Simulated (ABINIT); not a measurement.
## NbAl₃: geometry relaxation

System: NbAl₃ (I4/mmm, 4 atoms in the cell).
Method: Kohn-Sham DFT of a periodic cell, PBE, JTH PAW PBE v2.0, no spin polarisation (ABINIT 10.8.3).

The structure derives from a Materials Project entry. The input holds or restrains some coordinates.

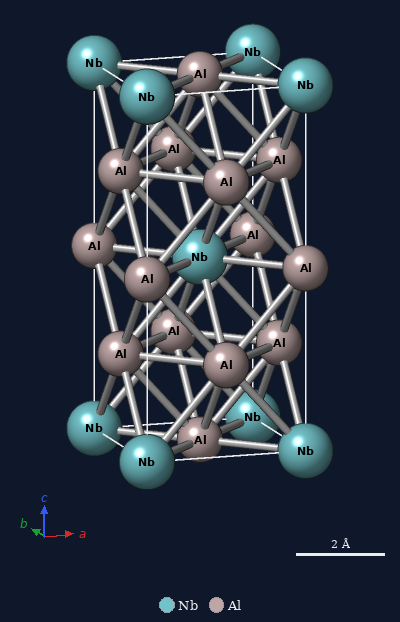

Fig. 1: The starting structure (ball-and-stick view of the cell 2 times as large as that of the calculation, set on its symmetry axes, seen slightly off an axis). An atom can appear more than once, as a periodic image.

**Results in brief**

- outcome: converged under the restraints of the input
- space group (tolerance 0.01 Å): I4/mmm (139)
- electrons treated: 22
- free energy: −1739.0232 eV
- gap on the k-point mesh: none (metallic)
- pressure: 0.02 GPa
- final volume: 64.01 Å³
- largest force (length of the vector) at the end, held atoms and coordinates included: under 0.001 eV/Å
- final cell: a = 5.101 Å, b = 5.101 Å, c = 5.101 Å, α = 135.63°, β = 135.63°, γ = 64.55°
- hardware: 1 thread of Intel Xeon (Granite Rapids), 64 GiB of memory available, shared host
- wall time: 54 s
- peak memory: 0.13 GiB

**Input file**
```python
import json, os
import numpy as np
from ase.constraints import FixSymmetry
from ase.optimize import BFGS
from ase.filters import FrechetCellFilter
from ase.units import GPa
from ase.calculators.abinit import Abinit, AbinitProfile
from ase import Atoms

atoms = Atoms(['Nb', 'Al', 'Al', 'Al'],
              cell=[[-1.9169829227, 1.9169829227, 4.2924503537], [1.9169829227, -1.9169829227, 4.2924503537], [1.9169829227, 1.9169829227, -4.2924503537]],
              scaled_positions=[[0.0, 0.0, 0.0], [0.25, 0.75, 0.5], [0.75, 0.25, 0.5], [0.5, 0.5, 0.0]],
              pbc=True)

profile = AbinitProfile(command='abinit', pp_paths=[os.path.abspath('pseudos')])
params = dict(
    pps='pawxml', xc='PBE',
    chksymtnons=0,
    tolsym=1e-05,
    ecut=435.3822,
    pawecutdg=870.7644,
    pawxcdev=0,
    kptopt=1,
    ngkpt=[6, 6, 6],
    nshiftk=1,
    shiftk=[0.0, 0.0, 0.0],
    ixc=11,
    nband=15,
    occopt=3,
    tsmear=0.05,
    nstep=100,
    tolvrs=1e-09,
    prtwf=0,
    prtden=0,
    ecutsm=0.5,
)

atoms.calc = Abinit(profile=profile, directory='run', **params)
atoms.set_constraint(FixSymmetry(atoms, symprec=1e-4))
opt = BFGS(FrechetCellFilter(atoms), trajectory='opt.traj')
converged = opt.run(fmax=0.05, steps=30)
print('converged', converged)
print('cell (A)', np.round(atoms.cell[:], 5).tolist())
energy = atoms.get_potential_energy()
forces = atoms.get_forces()
stress = atoms.get_stress()
print(f'energy {energy:.6f} eV')
print('forces (eV/A)')
print(np.round(forces, 5))
print('stress (GPa, Voigt, tension positive)', np.round(stress / GPa, 4))
json.dump(dict(energy=energy, forces=forces.tolist(), stress=stress.tolist(), cell=atoms.cell.tolist(), frac=atoms.get_scaled_positions(wrap=False).tolist()), open('results.json', 'w'))
```

**File abinit.in**
```
chksymtnons 0
ecut 435.3822 eV
ecutsm 0.5
ixc 11
kptopt 1
natom 4
nband 15
ngkpt
6 6 6
nshiftk 1
nsppol 1
nstep 100
occopt 3
pawecutdg 870.7644 eV
pawxcdev 0
prtden 0
prtwf 0
shiftk
0.0 0.0 0.0
tolsym 1e-05
tolvrs 1e-09
tsmear 0.05 eV
#Definition of the unit cell
acell
1.00000000000000 1.00000000000000 1.00000000000000 Angstrom
rprim
-1.92622905730957 1.92622905730957 4.31313858199387
1.92622905730957 -1.92622905730957 4.31313858199387
1.92622905730957 1.92622905730957 -4.31313858199387
chkprim 0 # Allow non-primitive cells
#Definition of the atom types
ntypat 2
znucl 13 41
#Enumerate different atomic species
typat
 2 1 1 1
pseudos "./pseudos/Al.GGA_PBE-JTH.xml,
./pseudos/Nb.GGA_PBE-JTH.xml"
#Definition of the atoms
xcart
0.00000000000000 0.00000000000000 0.00000000000000
3.64004537394413 0.00000000000000 4.07532533137453
0.00000000000000 3.64004537394413 4.07532533137453
0.00000000000000 0.00000000000000 8.15065066274905
chkexit 1 # abinit.exit file in the running directory terminates after the current SCF
```

Launched with:
```bash
python run.py
```

**Output**
```
Step          Energy          fmax
BFGS:    0    -1739.017258        0.188337
BFGS:    1    -1739.019074        0.161705
BFGS:    2    -1739.022654        0.007179
converged True
cell (A) [[-1.92623, 1.92623, 4.31314], [1.92623, -1.92623, 4.31314], [1.92623, 1.92623, -4.31314]]
energy -1739.022654 eV
forces (eV/A)
[[0. 0. 0.]
 [0. 0. 0.]
 [0. 0. 0.]
 [0. 0. 0.]]
stress (GPa, Voigt, tension positive) [ 0.0104  0.0104 -0.0719 -0.     -0.     -0.    ]
```

**Trajectory as extended XYZ (Å, eV, eV/Å), 3 frames, from step=0 to step=2**
```
4
Lattice="-1.9170 1.9170 4.2924 1.9170 -1.9170 4.2924 1.9170 1.9170 -4.2924" Properties=species:S:1:pos:R:3:forces:R:3 step=0 energy=-1739.01726
Nb    0.0000    0.0000    0.0000    0.0000   0.0000   0.0000
Al    1.9170    0.0000    2.1462    0.0000   0.0000   0.0000
Al    0.0000    1.9170    2.1462    0.0000   0.0000   0.0000
Al    0.0000    0.0000    4.2924    0.0000   0.0000   0.0000
4
Lattice="-1.9183 1.9183 4.2953 1.9183 -1.9183 4.2953 1.9183 1.9183 -4.2953" Properties=species:S:1:pos:R:3:forces:R:3 step=1 energy=-1739.01907
Nb    0.0000    0.0000    0.0000    0.0000   0.0000   0.0000
Al    1.9183    0.0000    2.1477    0.0000   0.0000   0.0000
Al    0.0000    1.9183    2.1477    0.0000   0.0000   0.0000
Al    0.0000    0.0000    4.2953    0.0000   0.0000   0.0000
4
Lattice="-1.9262 1.9262 4.3131 1.9262 -1.9262 4.3131 1.9262 1.9262 -4.3131" Properties=species:S:1:pos:R:3:forces:R:3 step=2 energy=-1739.02265
Nb    0.0000    0.0000    0.0000    0.0000   0.0000   0.0000
Al    1.9262    0.0000    2.1566    0.0000   0.0000   0.0000
Al    0.0000    1.9262    2.1566    0.0000   0.0000   0.0000
Al    0.0000    0.0000    4.3131    0.0000   0.0000   0.0000
```

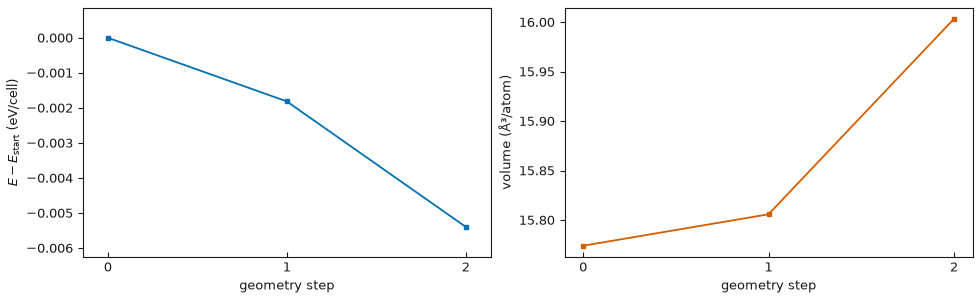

Fig. 2: Progress of the restrained relaxation, step by step (steps are counted from 0). No atom moves by more than 0.005 Å relative to the cell. The volume changes by +1.5 %, with a = b 3.834 → 3.852 Å (+0.5 %), c 8.585 → 8.626 Å (+0.5 %). Distances before and after: Nb1–Al2 2.878 → 2.892 Å, Al2–Al4 2.878 → 2.892 Å, Nb1–Al4 2.711 → 2.724 Å, Al2–Al3 2.711 → 2.724 Å. The space group stays I4/mmm (No. 139). After 2 geometry steps the energy has fallen by 5.4 meV per cell of the calculation. All forces vanish by symmetry, so only the cell relaxes. (Atoms are counted from 1 in the order of the input.)
